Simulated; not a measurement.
A series of calculations on Ir

## 1. Vibrations

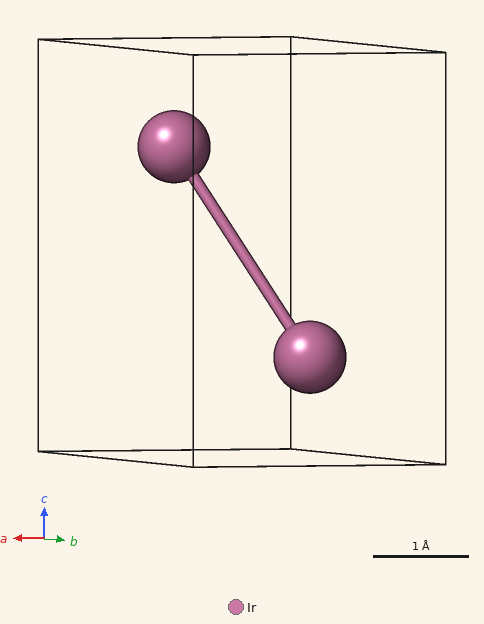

Normal modes of crystalline Ir relaxed at 11 GPa, space group P6₃/mmc (No. 194), at the zone centre. A ball-and-stick model of the cell of the calculation, seen from a free direction.

The calculation used DFT LDA, scalar-relativistic, plane waves, PAW. (plane-wave cutoff 420 eV; k-point mesh 18 × 18 × 10; occupations fermi dirac; smearing width 0.15 eV; target pressure 11 GPa; no spin polarisation)

The frequencies depend somewhat on the k-mesh and the smearing.

**Which optical modes does it have, at what frequencies, and is it stable there?**

The calculation's cell holds 2 atoms, so there are 3 optical modes, in 2 levels. The optical modes span E₂g + B₁g. No level is unstable.

```json
{"level": "1", "symmetry": "E₂g", "frequency (cm⁻¹)": "130", "activity": "Raman-active"}
{"level": "2", "symmetry": "B₁g", "frequency (cm⁻¹)": "220", "activity": "silent"}
```

The displacement patterns (one member of each degenerate set):

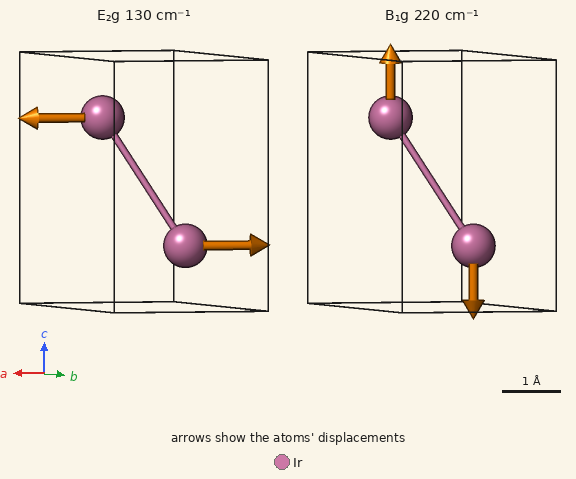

## 2. One mode

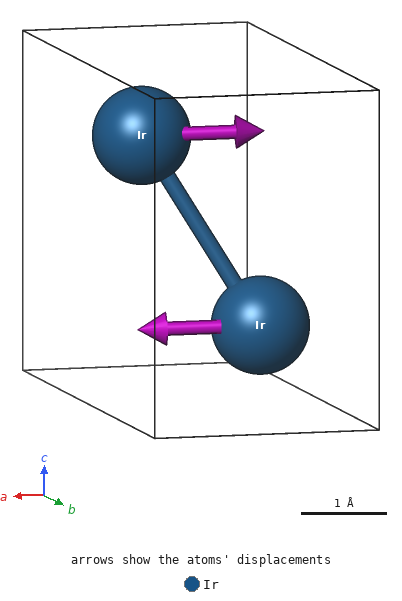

One vibrational mode of solid Ir relaxed at 22 GPa at the zone centre. The purple arrows are the displacements of the atoms (eigenvector over the root of the mass), of arbitrary overall length and sign. A ball-and-stick model of the cell of the calculation, seen from a free direction.

Method: DFT LDA, scalar-relativistic, plane waves, PAW. Set-up: plane-wave cutoff 420 eV; k-point mesh 18 × 18 × 10; occupations fermi dirac; smearing width 0.15 eV; target pressure 22 GPa; no spin polarisation.

The frequencies depend somewhat on the k-mesh and the smearing.

> Give the symmetry, activity and frequency of this mode.

This is the E₂g mode (doubly degenerate; one member of the set is drawn) at 135 cm⁻¹, the lowest optical level, Raman-active by symmetry. All motion is along a; atoms of one kind move against one another, with no net shift of their sublattice.

## 3. Softest mode

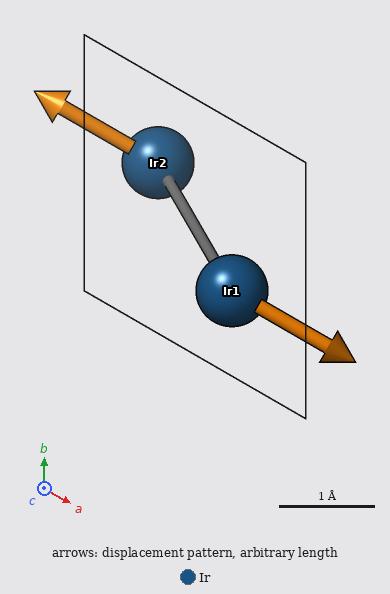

The lowest optical mode of a crystal of Ir relaxed at 5 GPa, space group P6₃/mmc (No. 194), at the zone centre. The orange arrows give the relative displacements of the atoms. A ball-and-stick model of the cell of the calculation, seen along the c axis.

The calculation used DFT LDA, scalar-relativistic, plane waves, PAW.

Input file:
```yaml
crystal:
  lattice:
    - [2.6961262787, 0.0, 0.0]
    - [-1.3480631394, 2.3349138492, 0.0]
    - [0.0, 0.0, 4.3708789315]
  atoms:
    - { symbol: Ir, position: [0.6666666667, 0.3333333333, 0.75] }
    - { symbol: Ir, position: [0.3333333333, 0.6666666667, 0.25] }
basis:
  ecutwfc: 420
kpoints:
  mp_grid: { grid: [18, 18, 10] }
hamiltonian:
  xc: lda
scf:
  occupations: { method: fermi_dirac, width: 0.15 }
output:
  eigenvalues: true
phonons:
  method: dfpt
  eigenvectors: true
```

Launched with:
```bash
dft run input.yaml --threads 1 --pin off --max-ram 3072MiB --backend cpu --events-out ev --progress --plain --runs-dir out
```

The frequencies depend somewhat on the k-mesh and the smearing.

**Is this crystal at a minimum with respect to the drawn distortion?**

Yes: this softest mode has a real frequency, and so have all others here. That speaks for this wave vector alone: the rest of the zone wasn't checked in this run. This is the E₂g mode (doubly degenerate; one member of the set is drawn) at 127 cm⁻¹, the lowest optical level, Raman-active by symmetry. All motion is along a; atoms of one kind move against one another, with no net shift of their sublattice.

Time and hardware: 3 timed runs behind this (LDA phonon) took 2.3 to 2.5 min of wall time each, on one thread of AMD EPYC (Zen 3). The hosts were shared, and the program was a development build.
